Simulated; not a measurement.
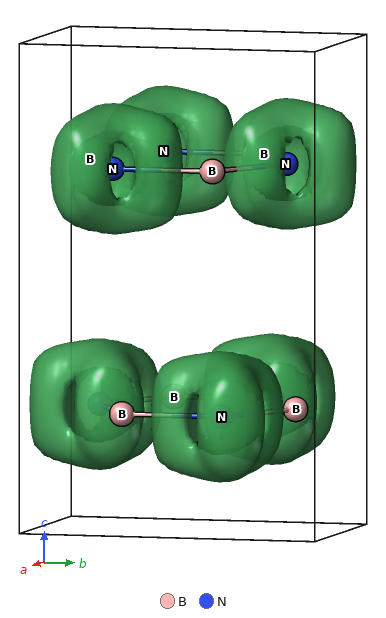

BN. Isosurface of the ELF at 0.75 (green), seen at an oblique angle. Only the valence region is drawn (cores and ρ < 0.01 e/Å³ removed). Sticks mark near contacts.

Space group Cmcm; a structure from a database of computed crystals, not necessarily the ambient phase; changed on purpose from its base cell (uniaxial strain along a, b, c and atoms relaxed: +6.0 %); computed pressure about −14 GPa in this cell.

Theory: DFT r2SCAN, scalar-relativistic, plane waves, PAW.

In a PAW calculation such maps are meaningful between the atoms, not at the nuclei.

Identify the bonds, lone pairs and shells in this picture.

At this value the surface marks out four regions on N in which the atom's valence shell and bonds are merged, counted in one cell of 8 atoms. Any copies at cell faces, edges or corners count once. Profiles from the grid: B–N (1.44 Å): the ELF peaks at about 0.95 between the atoms (a shared but strongly polarised pair). B–N (1.50 Å): the ELF peaks at about 0.95 between the atoms, as expected for a shared but strongly polarised pair.

Metal or insulator at this level of theory?

It is gapped, with a Kohn–Sham gap of 4.6 eV on the k-point mesh, an upper bound to the gap of this method.

The r2SCAN cell relaxation behind this (4 atoms in its input) took 90 s of wall time on one thread of Arm Neoverse V1, with a peak memory of 0.5 GiB. Launch command: `dft run input.yaml --threads 1 --pin off --max-ram 2560MiB --backend cpu --events-out ev --progress --plain --runs-dir out`. The host was shared, and the program was a development build.
